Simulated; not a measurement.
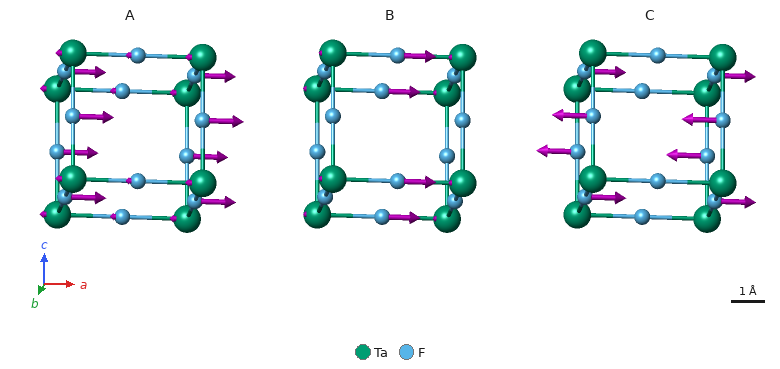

Modes of a crystal of TaF3, space group Pm-3m (No. 221), at the zone centre (one member of each degenerate set). The purple arrows are the displacements of the atoms (eigenvector over the root of the mass), of arbitrary overall length and sign. The picture is a ball-and-stick view of the cell of the calculation, seen from a free direction.

The calculation used DFT PBEsol, scalar-relativistic, plane waves, PAW.

The frequencies depend somewhat on the k-mesh and the smearing.

### Give the symmetry species and the selection rules of each.

A is T₁u, infrared-active by symmetry (256 cm⁻¹). B is T₁u, infrared-active by symmetry (541 cm⁻¹). C is T₂u, silent by symmetry (neither infrared- nor Raman-active) (224 cm⁻¹). The crystal has a centre of inversion, so no mode is both. In a metal the free carriers screen the infrared response.

A run of the PBEsol phonon calculation behind this took 2.2 min of wall time on one thread of Arm Neoverse V1, with a peak memory of 1.1 GiB. The host was shared, and the program was a development build.
